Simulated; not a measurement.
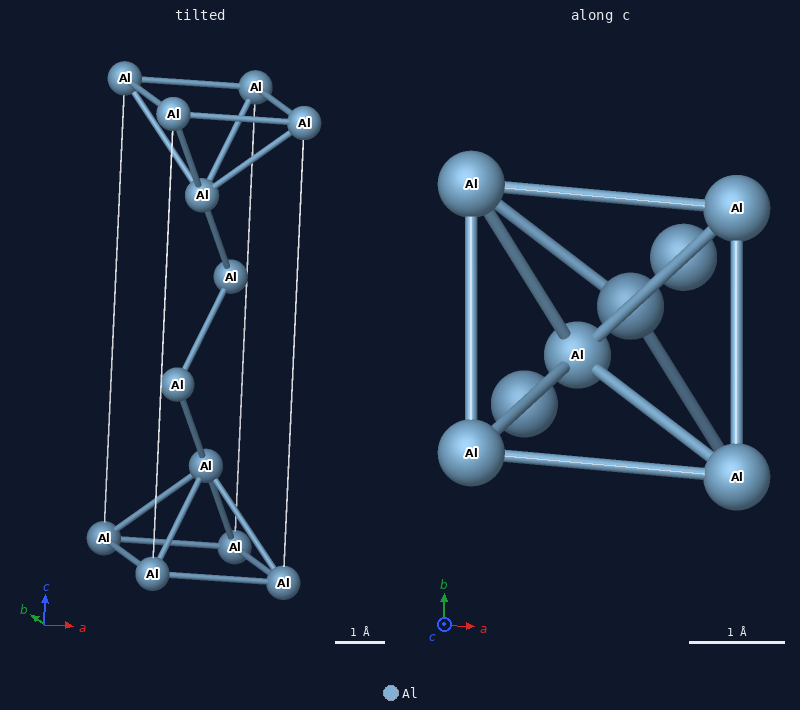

The image is a ball-and-stick drawing of a crystal, viewed slightly off an axis and along the c axis. Thin lines show the unit cell, with boundary atoms drawn in all their periodic places.

Size of the cell: a = 2.833 Å, b = 2.847 Å, c = 10.233 Å, α = 96.87°, β = 97.92°, γ = 94.16°.

The bonds drawn are Al–Al up to 2.95 Å (cut-off distances).

### What is the number of atoms per cell?

5 (aluminium), counting shared atoms by their share.

### Which higher symmetry does the arrangement come close to?

Strictly the space group is P-1 (No. 2, within 0.01 Å). It is a distorted form of a face-centred cubic structure, space group Fm-3m (No. 225) within 0.45 Å: face-centred cubic (Cu type).

Provenance: a structure based on an entry of the Crystallography Open Database. It was relaxed with DFT PBE, scalar-relativistic, plane waves, PAW under a constraint or pressure on the cell, so some stress remains.

The PBE cell relaxation behind this (5 atoms in its input) took 31 s (wall time) on 4 threads of Arm Neoverse V1, with a peak memory of 0.6 GiB. The host was shared, and the program was a development build.
